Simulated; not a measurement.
**BeS: geometry relaxation (part 2 of 2)**

BeS (2 atoms in the cell); DFT, PBEsol, plane waves, PAW, no spin polarisation; cutoff 420 eV, 8×8×8 k-mesh, Fermi–Dirac smearing of 0.02 eV. The structure derives from an entry of the Crystallography Open Database. The geometry comes from this level: PBE.

Geometry of the input (Å; fractional positions):
```
0.0000  2.4379  2.4379
2.4379  0.0000  2.4379
2.4379  2.4379  0.0000
Be 0.0000  0.0000  0.0000
S  0.2500  0.2500  0.2500
```

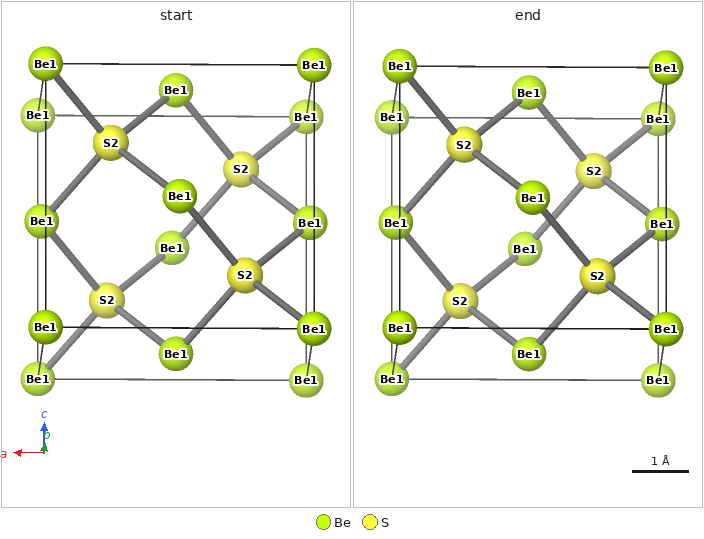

Fig. 1: Before (left) and after (right) the relaxation, at one scale (ball-and-stick view of the cell 4 times as large as that of the calculation, set on its symmetry axes, seen at an oblique angle). No atom moves by more than 0.005 Å relative to the cell. The volume changes by −2.3 %, with a = b = c 4.876 → 4.838 Å (−0.8 %). Among the contacts that change: Be1–S2 2.111 → 2.095 Å. The space group stays F-43m (No. 216). The energy falls by 4.6 meV per cell of the calculation in 2 geometry steps. All forces vanish by symmetry, so only the cell relaxes. The pressure goes from −2.17 to 0.03 GPa. A last SCF at the same geometry on a re-selected plane-wave basis shifts the energy by +0.0 meV per cell of the calculation. (Atoms are counted from 1 in the order of the input.)

```
basis re-selected at this cell: Δ(F+E_penalty+E_count) = +3.088e-5 eV, ΔP = -0.002 GPa vs the last step (what re-selecting the basis moved, of the pressure what is left beyond the Pulay correction that the steps carried, after the strain that the cell walked since its last selection, with what the two solves' SCF thresholds leave and, on support functions, any second-order correction that the steps lacked; it is no measure of the basis error at this ecutwfc). This SCF's stress stands 2.83e-2 GPa from its target on what of the cell is left free (relax.cell.stress_tol is 5.00e-2 GPa) and its largest allowed force component is 6.36e-17 eV/Å (relax.f_tol is 5.00e-3 eV/Å): within both
SCF converged after 4 iterations
Free energy (F): -977.443925 eV
Harris-Foulkes:  -977.443925 eV  (|F-HF|=1.59e-12)
Internal energy: -977.443925 eV  (E = F + TS)
E sigma→0 (E₀):  -977.443925 eV
Fermi energy:    6.844226 eV
--- Per-component energies (eV) ---
  E_band       = 1.468931
  E_kinetic    = 128.184298
  E_local      = -114.291800  (includes V_loc(G=0)·N_el)
  E_nonlocal   = 32.929666
  E_hartree    = 34.910002
  E_xc         = -116.172996
  E_vxc        = -108.787993  (∫ρ·V_xc dr)
  E_paw        = -641.481669  (= ΣΔE_a)
  E_vpaw       = -6.385238  (= ΣTr[D̂ρ^β])
  E_aug_tail   = 0.000001  (compensation charges beyond the density's cutoff)
  E_ewald      = -301.592908
  E_core_change = 0.071481  (= ΣΔE_core)
  E_smearing   = -0.000000  (= −TS)
  E_closure    = -0.000000  (closes the sum)
  Σ components = -977.443925   (vs F -977.443925, Δ=0.00e0)
--- Forces (eV/Å), atoms counted from 1 ---
  atom   1  Be     0.00000000    -0.00000000    -0.00000000
  atom   2  S     -0.00000000    -0.00000000    -0.00000000
  max |Σ_I F_I| component: 1.94e-16 eV/Å
--- Stress (GPa, compression-positive) ---
        0.028312      -0.000000      -0.000000
       -0.000000       0.028312       0.000000
       -0.000000       0.000000       0.028312
  P = ⅓ Tr σ = 0.0283 GPa (0.283 kbar)
--- Band table (eV; the first three rows and the last of 29) ---
  k-point 0: bands = ["-8.3747", "5.3906", "5.3906", "5.3906", "10.9695", "10.9695", "10.9695", "11.1605"]
  k-point 1: bands = ["-8.1939", "4.1590", "5.1863", "5.1863", "10.8881", "11.3303", "11.3303", "12.4800"]
  k-point 2: bands = ["-7.6946", "2.0156", "4.7811", "4.7811", "10.8429", "11.8718", "11.8718", "14.5820"]
  k-point 28: bands = ["-6.1061", "1.0830", "1.4202", "1.9489", "11.7056", "13.3202", "13.7432", "14.2124"]
--- Relaxed structure (3 steps of the walk, 3 accepted, 1 SCFs on fresh bases) ---
  F+E_penalty+E_count = -977.44392528 eV   max|allowed force component| = 6.361e-17 eV/Å   (the final SCF, on the basis selected at the relaxed cell)
  cell:  # Å, volume = 28.3024 Å³
    - [4.6877422702639425e-33, 2.418788464985757, 2.418788464985757]
    - [2.418788464985757, 4.993464592237678e-33, 2.418788464985757]
    - [2.418788464985757, 2.418788464985757, 5.09537203289559e-33]
  atoms:
    - { symbol: Be, position: [-6.476266716383846e-34, 6.311685605421105e-34, 7.644792604219305e-34] }
    - { symbol: S, position: [0.25, 0.25, 0.25] }
```

**File rho_z.tsv**
```
# z_ang	rho[e/angstrom^3]
# format = dft-planar-average/11
# lattice	0.000000000	2.418788465	2.418788465
# lattice	2.418788465	0.000000000	2.418788465
# lattice	2.418788465	2.418788465	0.000000000
# sites	2
# site	4	0.000000000	0.000000000	-0.000000000
# site	16	1.209394232	1.209394232	1.209394232
0.000000	3.145831e-1
0.142528	3.725894e-1
0.285057	4.208780e-1
0.427585	4.503740e-1
0.570114	4.578605e-1
0.712642	4.477321e-1
0.855171	4.290703e-1
0.997699	4.096352e-1
1.140228	3.911235e-1
1.282756	3.694405e-1
1.425285	3.395424e-1
1.567813	3.004442e-1
1.710342	2.562714e-1
1.852870	2.134205e-1
1.995399	1.771030e-1
2.137927	1.497791e-1
2.280456	1.317048e-1
2.422984	1.223321e-1
2.565513	1.212318e-1
2.708041	1.284070e-1
2.850570	1.444447e-1
2.993098	1.705547e-1
3.135626	2.081218e-1
3.278155	2.572267e-1
```

**File v_z.tsv**
```
# z_ang	v_es[eV]	v_tot[eV]
# format = dft-planar-average/11
# xc	pbesol
# density_cutoff_ev	1680
# datasets	Be=:simpson_from_first_knot:soft:shift=-187476	S=:simpson_from_first_knot:soft:shift=-322627
# lattice	0.000000000	2.418788465	2.418788465
# lattice	2.418788465	0.000000000	2.418788465
# lattice	2.418788465	2.418788465	0.000000000
# sites	2
# site	4	0.000000000	0.000000000	-0.000000000
# site	16	1.209394232	1.209394232	1.209394232
0.000000	-1.199221e0	-1.217480e1
0.142528	-2.579512e0	-1.402898e1
0.285057	-3.444133e0	-1.525311e1
0.427585	-3.635152e0	-1.572635e1
0.570114	-3.241359e0	-1.553741e1
0.712642	-2.522838e0	-1.492297e1
0.855171	-1.764528e0	-1.409642e1
0.997699	-1.063361e0	-1.310298e1
1.140228	-2.520782e-1	-1.182061e1
1.282756	8.454282e-1	-1.014562e1
1.425285	2.329422e0	-8.071034e0
1.567813	4.137852e0	-5.709642e0
1.710342	5.950961e0	-3.359943e0
1.852870	7.386575e0	-1.427459e0
1.995399	8.247422e0	-1.425894e-1
2.137927	8.603810e0	5.390857e-1
2.280456	8.583760e0	7.075166e-1
2.422984	8.251700e0	4.320963e-1
2.565513	7.592168e0	-3.166105e-1
2.708041	6.518871e0	-1.625914e0
2.850570	5.124149e0	-3.375869e0
2.993098	3.584956e0	-5.440619e0
3.135626	2.011763e0	-7.688476e0
3.278155	4.040867e-1	-9.975927e0
```

**Trajectory as extended XYZ (Å, eV, eV/Å), 4 frames, from step=1 to step=4**
```
2
Lattice="0.0000 2.4379 2.4379 2.4379 0.0000 2.4379 2.4379 2.4379 0.0000" Properties=species:S:1:pos:R:3:forces:R:3 step=1 energy=-977.43931 pressure_GPa=-2.17
Be    0.0000    0.0000    0.0000    0.0000   0.0000   0.0000
S     1.2190    1.2190    1.2190    0.0000   0.0000   0.0000
2
Lattice="0.0000 2.4268 2.4268 2.4268 0.0000 2.4268 2.4268 2.4268 0.0000" Properties=species:S:1:pos:R:3:forces:R:3 step=2 energy=-977.44315 pressure_GPa=-0.92
Be    0.0000    0.0000    0.0000    0.0000   0.0000   0.0000
S     1.2134    1.2134    1.2134    0.0000   0.0000   0.0000
2
Lattice="0.0000 2.4188 2.4188 2.4188 0.0000 2.4188 2.4188 2.4188 0.0000" Properties=species:S:1:pos:R:3:forces:R:3 step=3 energy=-977.44396 pressure_GPa=0.03
Be    0.0000    0.0000    0.0000    0.0000   0.0000   0.0000
S     1.2094    1.2094    1.2094    0.0000   0.0000   0.0000
2
Lattice="0.0000 2.4188 2.4188 2.4188 0.0000 2.4188 2.4188 2.4188 0.0000" Properties=species:S:1:pos:R:3:forces:R:3 step=4 energy=-977.44393 pressure_GPa=0.03
Be    0.0000    0.0000    0.0000    0.0000   0.0000   0.0000
S     1.2094    1.2094    1.2094    0.0000   0.0000   0.0000
```

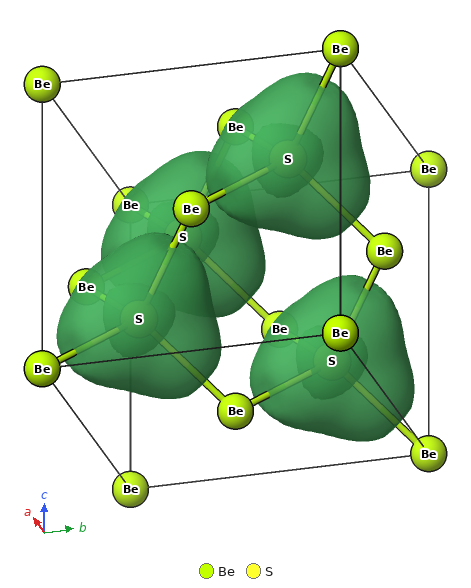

Fig. 2: Isosurface of the electron localisation function at 0.7 (green), seen at an oblique angle. Only the valence region is drawn (cores and ρ < 0.01 e/Å³ removed). Sticks mark near contacts. The outline is the cell set on symmetry axes. Values along some short contacts: The plotted fields are those of the smooth pseudo-waves, so they aren't physical inside the PAW spheres.

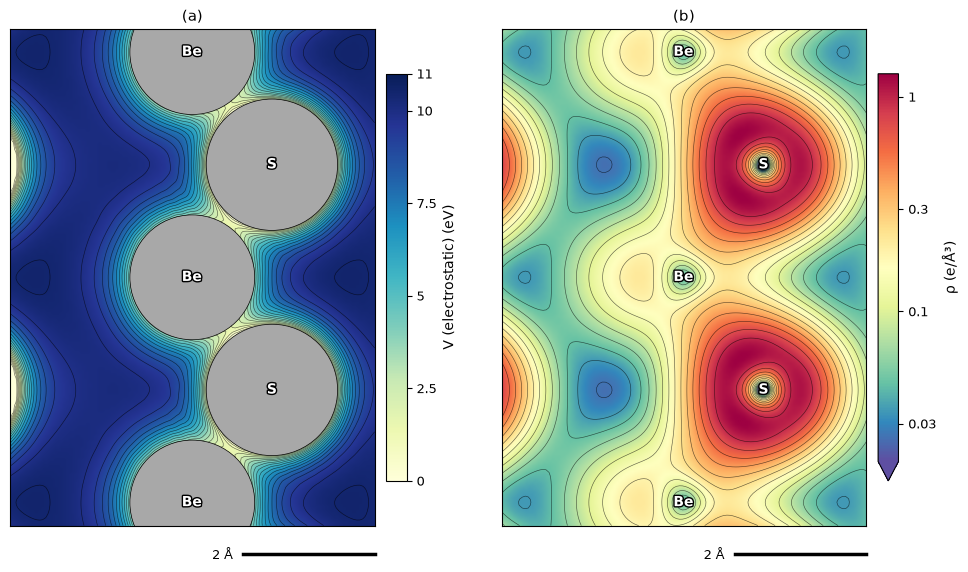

Fig. 3: (a) electrostatic potential energy of an electron; (b) valence electron density on the (011) plane of the conventional cell. Grey discs, where drawn, cover atomic cores. The section cuts through Be and S sites. Be–S (2.09 Å): the density is about 0.67 e/Å³ at the midpoint. Away from the nuclei the density in this plane falls to 0.03 e/Å³ at its lowest. Outside the cores the potential energy rises away from the atoms and is highest about 2.1 Å from the nearest atoms; outside the discs it spans about 10 eV, and its zero is arbitrary.

The PBEsol relaxation behind this (2 atoms in its input) took 2.8 s (wall time) on 2 threads (processor not recorded). Launch command: `dft run input.yaml --threads 2 --pin off --max-ram 2211MiB --backend cpu --events-out ev --progress --plain --runs-dir out`. The program was a development build.
